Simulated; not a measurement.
# HfO2: 5 runs along one coordinate

System: HfO2 (I4/mmm, 3 atoms in the cell).
Method: DFT PBEsol, scalar-relativistic, plane waves, PAW, no spin polarisation.

The 5 runs differ only in the geometry, by a strain of the cell at fixed fractional positions. Against run 3, the strain is εxx = η and εyy = η. The structure derives from an entry of the Crystallography Open Database.

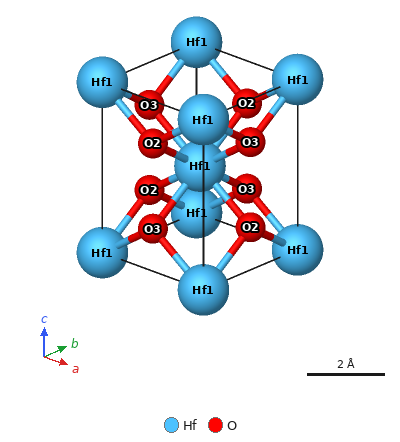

Figure 1. The structure of run 3 (ball-and-stick view of the cell 2 times as large as that of the calculation, set on its symmetry axes, seen at an oblique angle; atoms are numbered from 1 in the order of the input).

## Input of run 3
```yaml
crystal:
  lattice:
    - [0.0, 2.5575, 2.429625]
    - [2.5575, 0.0, 2.429625]
    - [2.5575, 2.5575, 0.0]
  atoms:
    - { symbol: Hf, position: [0.0, 0.0, 0.0] }
    - { symbol: O, position: [0.25, 0.25, 0.25] }
    - { symbol: O, position: [0.75, 0.75, 0.75] }
basis:
  ecutwfc: 420
kpoints:
  mp_grid: { grid: [8, 8, 8] }
hamiltonian:
  xc: pbesol
scf:
  occupations: { method: gaussian, width: 0.05 }
output:
  forces: true
  stress: true
  eigenvalues: true
```

Lattice vectors (Å) and fractional positions of run 3:
```
   0.000000    2.557500    2.429625
   2.557500    0.000000    2.429625
   2.557500    2.557500    0.000000
Hf  0.000000  0.000000  0.000000
O   0.250000  0.250000  0.250000
O   0.750000  0.750000  0.750000
```

Run 2 differs from it as follows:
```diff
-    - [0.0, 2.5575, 2.429625]
-    - [2.5575, 0.0, 2.429625]
-    - [2.5575, 2.5575, 0.0]
+    - [0.0, 2.4935625, 2.429625]
+    - [2.4935625, 0.0, 2.429625]
+    - [2.4935625, 2.4935625, 0.0]
```

## Results, with one run withheld

```tsv
run	strain parameter η (%)	free energy per atom, from the lowest run given (meV)	pressure (GPa)	gap on the mesh (eV)
1	−5.0000	91.63	37.41	3.93
2	−2.5000	?	?	?
3	0.0000	0.00	2.61	3.12
4	2.5000	44.83	−9.48	2.72
5	5.0000	137.46	−18.91	2.33
```

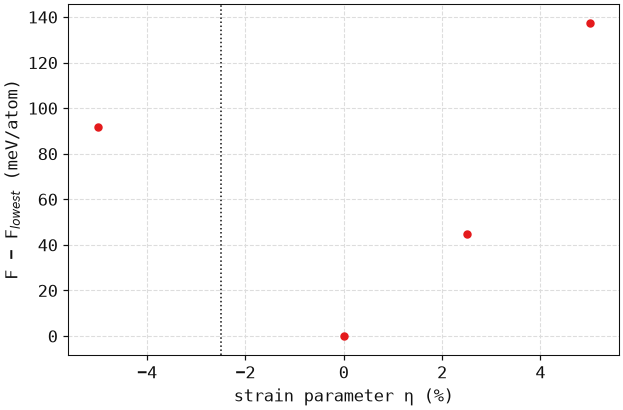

Figure 2. Free energy per atom of the runs given; the dotted line marks run 2.

What should run 2 give?

A quadratic polynomial in the coordinate, fitted to the 4 runs given, misses them by at most 2.76 meV per atom. With x = η − 0.6250, it reads F = 6.7801 + 10.362 x + 4.5129 x² (meV per atom). At run 2 it gives 18.47 meV per atom, and the run itself gives 12.01. The fit has its minimum at η = −0.5230 %. The gap on the mesh goes, without turning, from 3.93 eV in run 1 to 2.33 eV in run 5; run 2 has 3.55 eV. These are gaps of this functional on this mesh, which can miss the band edges; they aren't the measured gap.

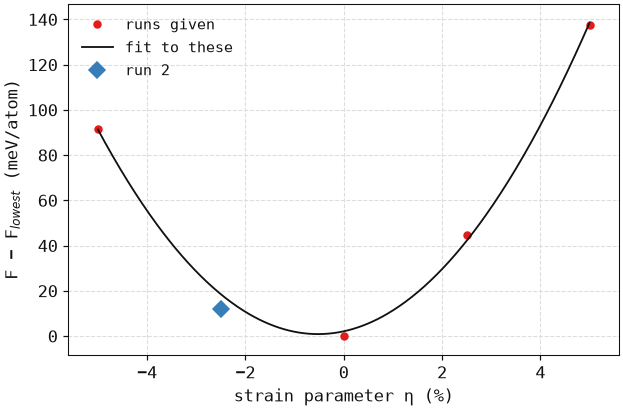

Figure 3. The fit and the withheld run.

## Output, shortened to warnings, some set-up lines, iterations and results (run 2)
```
Basis set: ecut = 420 eV, 585 PW (Γ), exchange–correlation on 48×48×48 points (8 copies of the dense FFT grid, shifted against one another)
Symmetry: 16 space group operations
k-points: 59 of 512
Initial density: superposition of atomic densities (neutral atoms: chi_scale 0, normalization atom), corrected by the library's trained network
[...]
SCF iter   1: F=—  HF=-16724.970768 eV  |F-HF|=—  |Δ(HF+E_count)|=         —  Δρ=1.73e-2  dr2=6.77e-2  ethr=1.77e-3  ⟨swp⟩=5.0  Hψ=5055  notcnv=0
SCF iter   2: F=—  HF=-16724.958649 eV  |F-HF|=—  |Δ(HF+E_count)|=   1.21e-2  Δρ=9.32e-3  dr2=2.10e-2  ethr=1.78e-4  ⟨swp⟩=2.0  Hψ=2943  notcnv=0
SCF iter   3: F=—  HF=-16724.952749 eV  |F-HF|=—  |Δ(HF+E_count)|=   5.90e-3  Δρ=1.47e-3  dr2=2.45e-4  ethr=5.52e-5  ⟨swp⟩=2.0  Hψ=2431  notcnv=0
SCF iter   4: F=—  HF=-16724.952830 eV  |F-HF|=—  |Δ(HF+E_count)|=   8.09e-5  Δρ=5.77e-4  dr2=3.18e-5  ethr=6.44e-7  ⟨swp⟩=2.2  Hψ=2229  notcnv=0
SCF iter   5: F=—  HF=-16724.952826 eV  |F-HF|=—  |Δ(HF+E_count)|=   4.08e-6  Δρ=1.13e-4  dr2=1.27e-6  ethr=8.37e-8  ⟨swp⟩=2.0  Hψ=2316  notcnv=0
SCF iter   6: F=-16724.952827 eV  HF=-16724.952827 eV  |F-HF|=3.16e-9  |Δ(HF+E_count)|=   1.24e-6  Δρ=5.94e-6  dr2=5.92e-9  ethr=2.63e-10  ⟨swp⟩=6.0  Hψ=6652  notcnv=0
SCF 1 converged in 6 iterations: F = -16724.952827 eV  dr2 = 5.92e-9
SCF converged after 6 iterations
Free energy (F): -16724.952827 eV
Harris-Foulkes:  -16724.952827 eV  (|F-HF|=3.16e-9)
Internal energy: -16724.952827 eV  (E = F + TS)
E sigma→0 (E₀):  -16724.952827 eV
Fermi energy:    19.485795 eV
--- Per-component energies (eV) ---
  E_band       = 113.156323
  E_kinetic    = 777.960308
  E_local      = -5519.700516  (includes V_loc(G=0)·N_el)
  E_nonlocal   = -1139.891263
  E_hartree    = 2550.744197
  E_xc         = -445.438726
  E_vxc        = -455.786377  (∫ρ·V_xc dr)
  E_paw        = -7112.488468  (= ΣΔE_a)
  E_vpaw       = 1349.079176  (= ΣTr[D̂ρ^β])
  E_aug_tail   = 0.004912  (compensation charges beyond the density's cutoff)
  E_ewald      = -5837.464939
  E_core_change = 1.321667  (= ΣΔE_core)
  E_smearing   = -0.000000  (= −TS)
  E_closure    = 0.000000  (closes the sum)
  Σ components = -16724.952827   (vs F -16724.952827, Δ=0.00e0)
--- Forces (eV/Å), atoms counted from 1 ---
  atom   1  Hf    -0.00000000    -0.00000000     0.00000000
  atom   2  O      0.00000000     0.00000000     0.00000000
  atom   3  O     -0.00000000     0.00000000     0.00000000
  max |Σ_I F_I| component: 6.31e-30 eV/Å
--- Stress (GPa, compression-positive) ---
       13.621227       0.000000       0.000000
        0.000000      13.621227       0.000000
        0.000000       0.000000      26.712580
  P = ⅓ Tr σ = 17.9850 GPa (179.850 kbar)
```

Notes: Spin–orbit coupling is left out, which matters for Hf.

Cost: 5 timed runs behind this (PBEsol single point; inputs of 3 atoms) needed 1.4 to 3.4 s of wall time each (median 2.9 s), on one thread (processor not recorded). The program was a development build.
